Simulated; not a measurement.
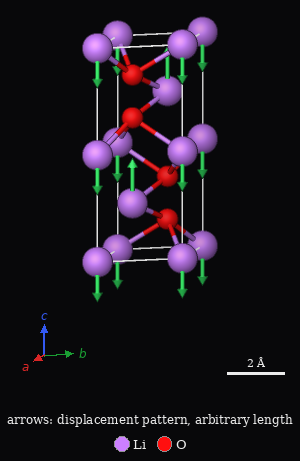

Lattice vibrations of crystalline LiO, at the zone centre. The optical levels lie at 122 (×2), 176 (×2), 242, 254, 257 (×2), 287 (×2), 319 (×2), 467, 484 (×4), 488, 503, 757, 793 cm⁻¹. One mode is drawn. The green arrows give the relative displacements of the atoms. A ball-and-stick model of the cell of the calculation, seen slightly off an axis.

The calculation used DFT PBE, scalar-relativistic, plane waves, PAW. (plane-wave cutoff 420 eV; k-point mesh 12 × 12 × 4; occupations gaussian; smearing width 0.05 eV; no spin polarisation)

Frequencies are those without the non-analytic (LO–TO) term.

Q: To which level does it belong?

A: The level at 503 cm⁻¹. This is the A₂u mode, optical level 11 of 13, counted from below, infrared-active by symmetry. The O atoms hardly move; the Li (2d) sublattice moves against the Li (2a) sublattice, along c.

Cost: the PBE phonon run behind this took 54 s of wall time on 2 threads of Arm Neoverse V1, with a peak memory of 0.58 GiB. The host was shared, and the program was a development build.
